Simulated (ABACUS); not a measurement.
## A series of single points on ZrH₂

System: ZrH₂ (Fm-3m, 3 atoms in the cell).
Method: Kohn-Sham DFT of a periodic cell, PBE, PseudoDojo NC SR 0.4.1 PBE standard, no spin polarisation (ABACUS 3.10.1).

The 7 runs differ only in the geometry, by an even scaling of the cell at fixed fractional positions. The structure derives from a Materials Project entry.

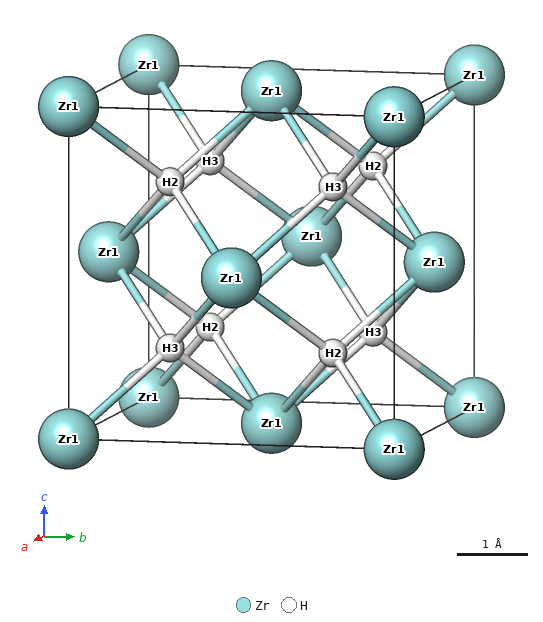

Figure 1. The structure of run 4 (ball-and-stick view of the cell 4 times as large as that of the calculation, set on its symmetry axes, seen slightly off an axis; atoms are numbered from 1 in the order of the input).

### Input file of run 4
```
INPUT_PARAMETERS
suffix              ZrH2
calculation         scf
basis_type          pw
pseudo_dir          ./
symmetry            1
dft_functional      pbe
ecutwfc             73
pseudo_rcut         10
nspin               1
nbands              11
ks_solver           dav
smearing_method     fd
smearing_sigma      0.00367493
scf_thr             1e-08
scf_nmax            100
mixing_type         broyden
mixing_beta         0.7
cal_force           1
cal_stress          1
kpar                4
```

### File STRU of run 4
```
ATOMIC_SPECIES
Zr 91.2240 Zr.upf
H 1.0080 H.upf

LATTICE_CONSTANT
1.8897261246

LATTICE_VECTORS
0.0000000000 2.4092250000 2.4092250000
2.4092250000 0.0000000000 2.4092250000
2.4092250000 2.4092250000 0.0000000000

ATOMIC_POSITIONS
Direct

Zr
0.0
1
0.0000000000 0.0000000000 0.0000000000 1 1 1

H
0.0
2
0.2500000000 0.2500000000 0.2500000000 1 1 1
0.7500000000 0.7500000000 0.7500000000 1 1 1
```

### File KPT of run 4
```
K_POINTS
0
Gamma
10 10 10 0 0 0
```

Command:
```bash
OMP_NUM_THREADS=1 mpirun -np 4 abacus > log
```

Run 2 differs from it as follows:
```diff
-0.0000000000 2.4092250000 2.4092250000
-2.4092250000 0.0000000000 2.4092250000
-2.4092250000 2.4092250000 0.0000000000
+0.0000000000 2.3766639139 2.3766639139
+2.3766639139 0.0000000000 2.3766639139
+2.3766639139 2.3766639139 0.0000000000
```

### Results, with one run withheld

```tsv
run	volume per atom (Å³)	free energy per atom, from the lowest run given (meV)	pressure (GPa)
1	8.763	12.37	8.30
2	8.950	?	?
3	9.136	0.65	1.92
4	9.323	0.00	−0.81
5	9.509	2.38	−3.29
6	9.696	7.51	−5.54
7	9.882	15.13	−7.57
```

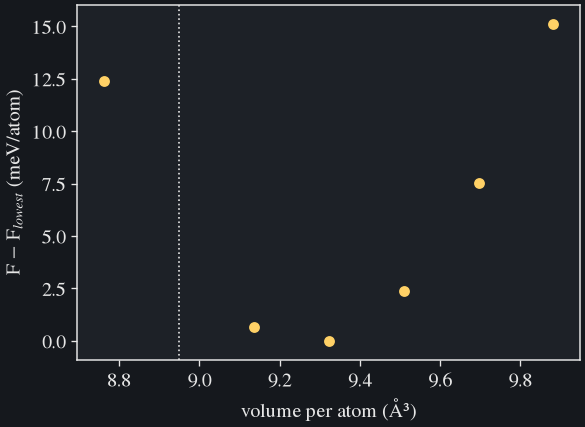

Figure 2. Free energy per atom of the runs given; the dotted line marks run 2.

Estimate the energy of run 2 from the others.

A cubic polynomial in V^(−2/3) (the Birch–Murnaghan form), fitted to the 6 runs given, misses them by at most 0.01 meV per atom. With x = V^(−2/3) − 0.22495 Å⁻², it reads F = 0.35038 − 575.47 x + 1.6905e+05 x² − 40033 x³ (meV per atom). At run 2 it gives 4.65 meV per atom, and the run itself gives 4.65. The slope of the fit gives a pressure −dF/dV of 4.97 GPa there, and the run prints 4.95 GPa. The fit has its minimum at 9.267 Å³ per atom, where V d²F/dV² gives 133 GPa: the bulk modulus at this level, since symmetry fixes the shape and the positions.

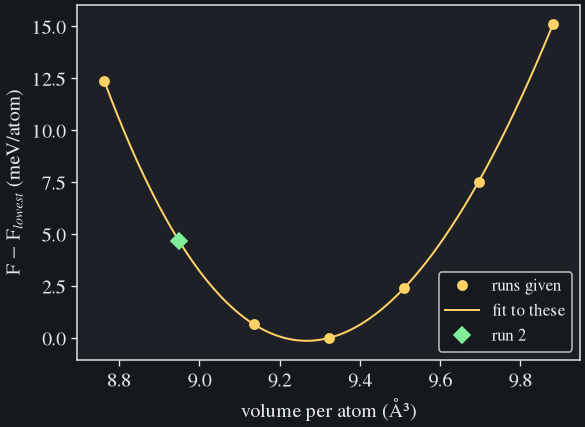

Figure 3. The fit and the withheld run.

### Some lines of the output (run 2)
```
[...]
                          Volume (Bohr^3) = 181.188
                             Volume (A^3) = 26.8493
 E_Fermi        1.0090927037         13.7294105802
 E_Fermi        0.9786859085         13.3157049082
 E_Fermi        0.9865107821         13.4221677751
 E_Fermi        0.9868260391         13.4264570660
 E_Fermi        0.9866965824         13.4246957171
 E_KS(sigma->0) -103.6982089900      -1410.8865146592
 E_Fermi        0.9867217164         13.4250376834
 final etot is -1410.8931712 eV
 EFERMI = 13.425037683 eV
 TOTAL-PRESSURE: 49.515876 KBAR
 !FINAL_ETOT_IS -1410.8931711880698003 eV
```

Cost: 7 timed runs behind this (PBE equation of state; inputs of 3 atoms) needed 2.6 to 2.7 s of wall time each (median 2.7 s), on 4 MPI ranks of AMD EPYC 9R45 (Zen 5). The hosts were shared with other jobs.
